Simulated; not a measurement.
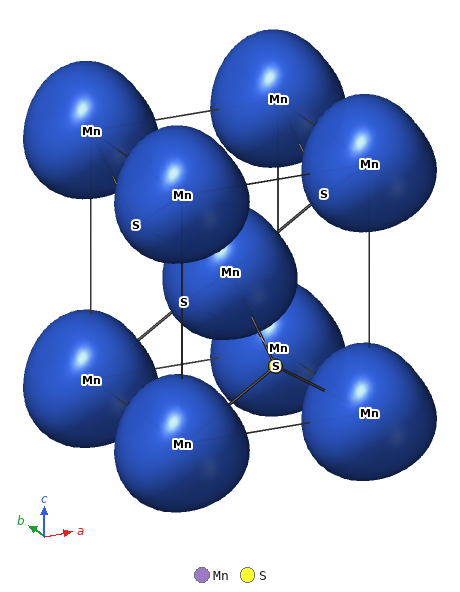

MnS. Isosurface of the magnetisation density (up minus down) at +0.05 e/Å³ (blue), seen at an oblique angle. Sticks mark near contacts.

Space group I-4m2; changed on purpose from its base cell (strain -0.1000 x Voigt [0, 1, 0, 0, 0, 0], atoms carried along); computed pressure about 10 GPa in this cell; spin-polarised.

These are results of DFT r2SCAN, scalar-relativistic, plane waves, PAW, not measurements.

```yaml
crystal:
  lattice:
    - [2.80000, 0.00000, 2.80000]
    - [-2.80000, 0.00000, 2.80000]
    - [0.00000, -5.04000, 0.00000]
  atoms:
    - { symbol: Mn, position: [0.00000, 0.00000, 0.00000] }
    - { symbol: Mn, position: [0.50000, 0.50000, 0.50000] }
    - { symbol: S, position: [0.00000, 0.50000, 0.75000] }
    - { symbol: S, position: [0.50000, 0.00000, 0.25000] }
```

Describe the spin distribution.

Answer. The largest spin moments sit on Mn: +4.2 μB (×2) in one cell of 4 atoms, with smaller moments on other sites: S (up to +0.13 μB): parallel main moments, as they must be, since the calculation's own cell holds one magnetic site. The cell of the calculation (2 atoms) carries 5.0 μB of net spin moment.

The r2SCAN single point behind this (2 atoms in its input) needed 54 s (wall time) on one thread of Arm Neoverse V1, with a peak memory of 0.58 GiB. Launch command: `dft run input.yaml --threads 1 --pin off --max-ram 2560MiB --backend cpu --events-out ev --progress --plain --runs-dir out`. The host was shared, and the program was a development build.
